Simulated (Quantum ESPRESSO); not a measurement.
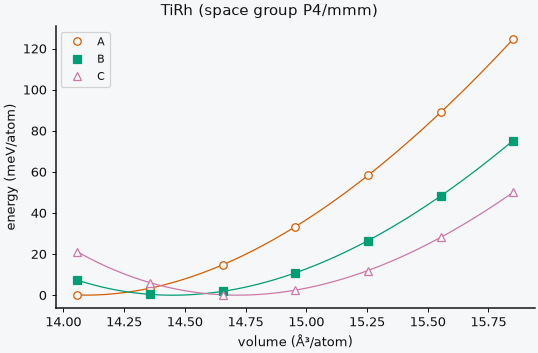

Plotted: energy against volume, with one curve for each functional, for TiRh (space group P4/mmm). The labels are replaced by letters. In alphabetical order the cases are: LDA; PBEsol; r2SCAN.

Computed with Quantum ESPRESSO 7.5: plane-wave DFT, no spin polarisation; energies at scaled volumes of the given cell, shape and fractions fixed, counted from the fit's minimum, third-order Birch-Murnaghan fit. All runs: no spin polarisation.

- occupations: Fermi–Dirac
- smearing width: 0.05 eV

### Which letter stands for which functional?

A: LDA; B: PBEsol; C: r2SCAN.

Keep in mind: coarse k mesh (r2SCAN); the fit and the printed pressures don't fully agree, or the minimum lies near the end of the range (LDA); potentials made for another functional (r2SCAN); shape and atomic fractions are frozen while scaling, which makes layered, chain and framework solids too stiff.

Timing: 24 timed runs behind this (inputs of 2 atoms) took 16 s to 13 min of wall time each (median 20 s), on 2 MPI ranks of Arm Neoverse V2. The hosts were shared with other jobs, which can slow a run.
